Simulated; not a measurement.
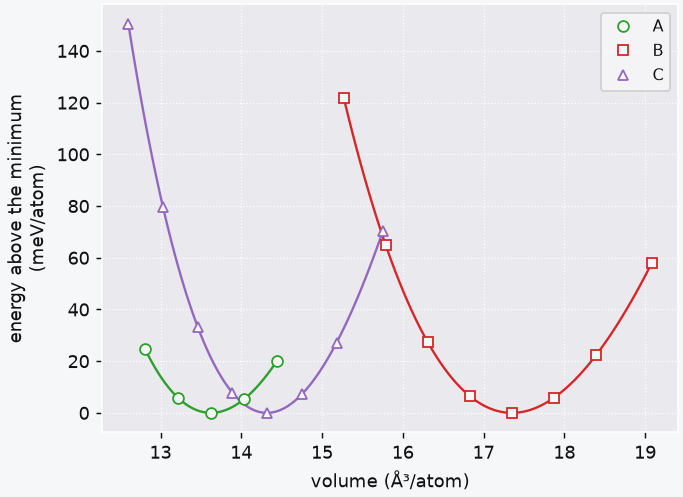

The figure shows the energy above the minimum against volume, with one curve for each compound, for Nb₂AlC, Ti₂AlC and Ti₃Sn (all in space group P6_3/mmc (No. 194)). The labels are replaced by letters.

Computed with an electronic-structure code: third-order Birch-Murnaghan fit to density functional energies at scaled volumes of the given relaxed cell, shape and atoms relaxed at each volume (as far as symmetry leaves them free); energies count from the fitted minimum; plane waves with PAW datasets, Γ-centred k mesh. Level: PBEsol, no spin polarisation.

wave cutoff 420 eV; occupations Gaussian; smearing width 0.1 eV.

Q: Which letter stands for which compound?

A: A: Ti2AlC; B: Ti3Sn; C: Nb2AlC.

Run times: 21 of the runs behind this (inputs of 8 atoms) needed 6.8 to 45 s of wall time each (median 19 s), on 2 threads of various AMD EPYC, Arm Neoverse and Intel Xeon processors. The hosts were shared, and the program was a development build.
